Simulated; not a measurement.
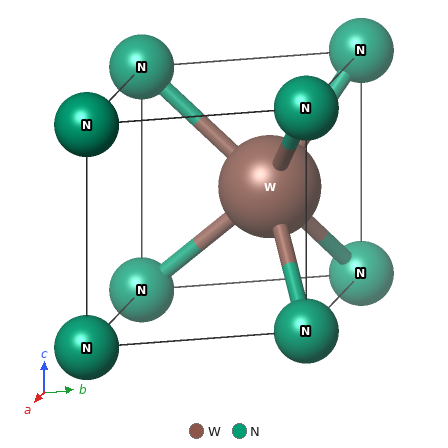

System: a slab cut from WN (slab content W₄N₄), space group P-6m2 (No. 187). The picture shows the bulk cell.

Structure:
```yaml
crystal:
  lattice:
    - [2.84360, 0.00000, 0.00000]
    - [-1.42180, 2.46263, 0.00000]
    - [0.00000, 0.00000, 2.87313]
  atoms:
    - { symbol: W, position: [0.33333, 0.66667, 0.50000] }
    - { symbol: N, position: [0.00000, 0.00000, 0.00000] }
```

How it was computed, with an electronic-structure code: spacing and rumpling of the atomic planes of a slab cut from the relaxed bulk cell along the Miller plane (conventional indices), bottom to top, after all atoms relax, plane waves with PAW datasets, Γ-centred k mesh. Level: PBEsol, no spin polarisation.

- space group in which the indices count: 187
- Miller index h: 0
- Miller index k: 0
- Miller index l: 1
- top plane: N
- bottom plane: W
- planes: 8
- surface cell: (1, 1)
- slab thickness as cut: 10.06 Å
- vacuum: 15 Å
- surface area: 7.003 Å²
- surface a: 2.844 Å
- surface b: 2.844 Å
- surface angle: 120 °
- slab atoms: 8
- wave cutoff: 420 eV
- k mesh: 12×12×1
- occupations: Gaussian
- smearing width: 0.1 eV
- boundary: dipole corrected

Describe the result: the spacing change of each pair of planes. The cases: 1–2; 2–3; 3–4; 4–5; 5–6; 6–7; 7–8.

The least value, −0.315 Å, is that of 7–8, and the largest, 0.077 Å, that of 6–7. In rising order: 7–8 (−0.315), 5–6 (−0.058), 1–2 (−0.040), 2–3 (−0.034), 4–5 (−0.015), 3–4 (0.009), 6–7 (0.077), in Å. The spacing to next, in Å, is 1.397 for 1–2, 1.403 for 2–3, 1.446 for 3–4, 1.421 for 4–5, 1.379 for 5–6, 1.513 for 6–7 and 1.122 for 7–8. The content of the two planes is W and N for 1–2, N and W for 2–3, W and N for 3–4, N and W for 4–5, W and N for 5–6, N and W for 6–7 and W and N for 7–8.

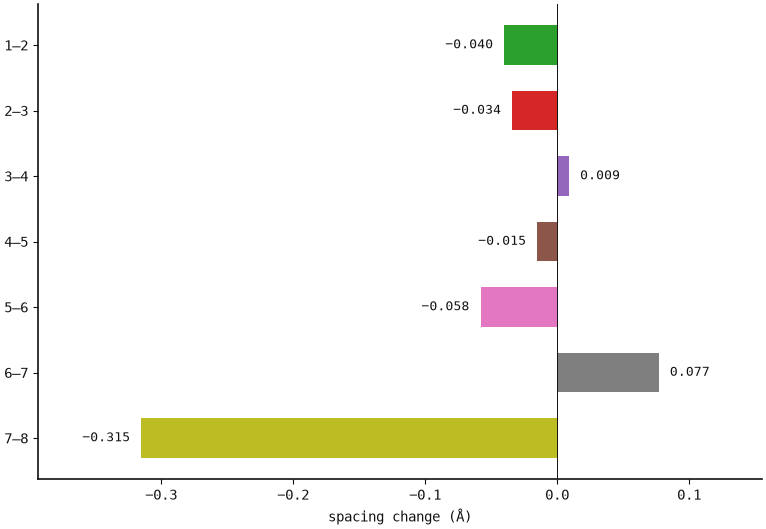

Limits of the calculation: no spin polarisation, a magnetic state may lie lower.

Wall times: PBEsol single point (2 runs, 2 to 8 atoms), 3.9 to 17 s each; PBEsol cell relaxation (2 atoms), 77 s; PBEsol relaxation (8 atoms), 95 s. They ran on one thread (processor not recorded). This isn't a like-for-like benchmark. The program was a development build.
